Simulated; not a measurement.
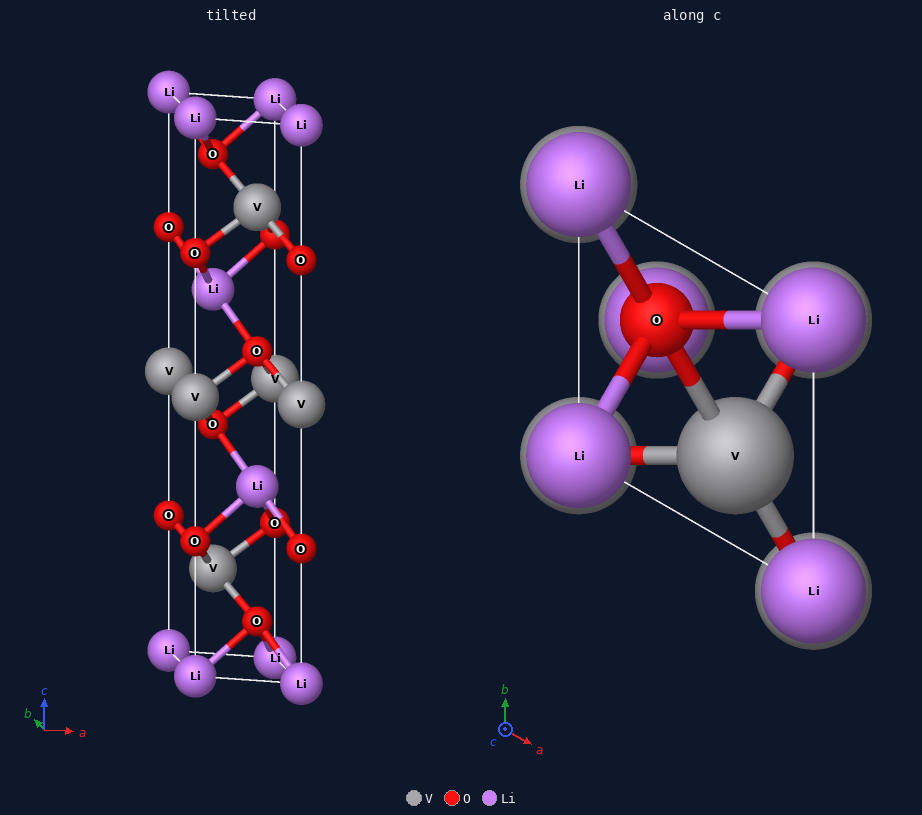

View slightly off an axis and along the c axis, drawn as a ball-and-stick model. Lines trace the edges of the conventional unit cell.

Determine the stoichiometry.

LiVO₂. The cell holds 3 Li, 3 V, 6 O, counting shared atoms by their share.

Name the space group.

R-3m (No. 166), with V on 3b, O on 6c and Li on 3a.

In how many dimensions do the bonds extend?

With all bonds counted the structure is a three-dimensional framework. Leaving out the bonds to Li, what remains is VO2 layers parallel to (001).

The geometry is that of a structure as deposited in the Crystallography Open Database, scaled to 101.7 % of the listed volume, without relaxation. The program was used for an electronic-structure calculation on it.

At this level of theory the cell isn't at rest (compressed, at 5 GPa), so its distances can differ from those at equilibrium, the more so the softer the solid.

The run behind this (8 atoms in its input) took 98 s (wall time) on one thread (processor not recorded). The program was a development build.
